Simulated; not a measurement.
The calculation's input:

```
crystal:
  lattice:
    - [3.904377643, 0.0, 0.1024899131]
    - [-1.9521888215, 3.3812902248, -0.0512449566]
    - [0.1694090913, 0.0, 6.4536796672]
  atoms:
    - { symbol: Si, position: [0.6666666667, 0.3333333333, 0.8744661518] }
    - { symbol: Si, position: [0.3333333333, 0.6666666667, 0.3744661518] }
    - { symbol: Ge, position: [0.6666666667, 0.3333333333, 0.5005328482] }
    - { symbol: Ge, position: [0.3333333333, 0.6666666667, 0.0005328482] }
basis:
  ecutwfc: 500
kpoints:
  mp_grid: { grid: [12, 12, 4] }
hamiltonian:
  xc: r2scan
scf:
  occupations: { method: gaussian, width: 0.05 }
output:
  forces: true
  stress: true
  eigenvalues: true
  write_density: true
  write_potential: true
  elf: true
  volumetric_format: npy
```

Launched as:

```sh
dft run input.yaml --threads 1 --pin off --max-ram 2560MiB --backend cpu --events-out ev --progress --plain --runs-dir out
```

Below, planes, directions and counts refer to the conventional cell (a = 3.91 Å, b = 6.76 Å, c = 6.46 Å, α = 90.00°, β = 93.01°, γ = 90.00°).

Space group Cc; a structure from a database of computed crystals, not necessarily the ambient phase; changed on purpose from its base cell (strain +0.0525 x Voigt [0, 0, 0, 0, 1, 0], atoms carried along); not relaxed (largest force 0.3 eV/Å).

The calculation used DFT r2SCAN, scalar-relativistic, plane waves, PAW.

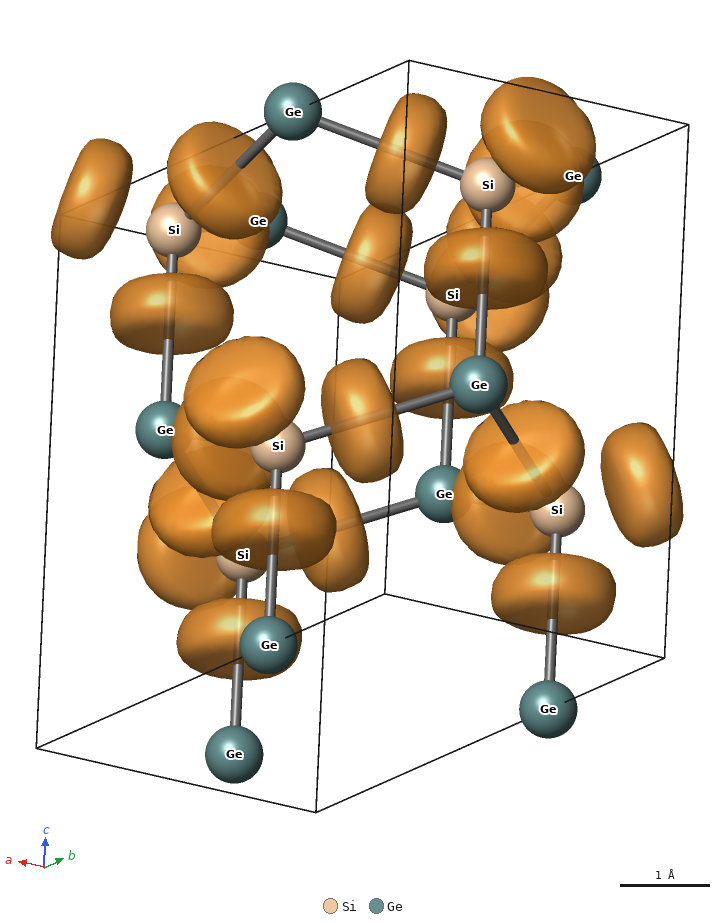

SiGe. Isosurface of the electron localisation function at 0.75 (orange), seen at an oblique angle. Only the valence region is drawn (cores and ρ < 0.01 e/Å³ removed). Sticks mark near contacts.

Core electrons are frozen (PAW), and the valence fields are smoothed inside the atomic spheres.

Question: What do the ELF domains correspond to?

Answer: The ELF exceeds this value in 16 regions between bonded Ge–Si atoms (shared pairs), counted in one cell of 8 atoms. Regions shared between cells count once.

Values along the shortest contacts:
Si–Ge (2.36 Å): the ELF peaks at about 0.95 between the atoms: a covalent bond. Si–Ge (2.41 Å): the ELF peaks at about 0.95 between the atoms; localised, covalent bonding.

Cost: the r2SCAN single point behind this (4 atoms in its input) took 2 min of wall time on one thread of Intel Xeon at 2.5 GHz (Skylake/Cascade Lake), with a peak memory of 0.69 GiB. The host was shared, and the program was a development build.
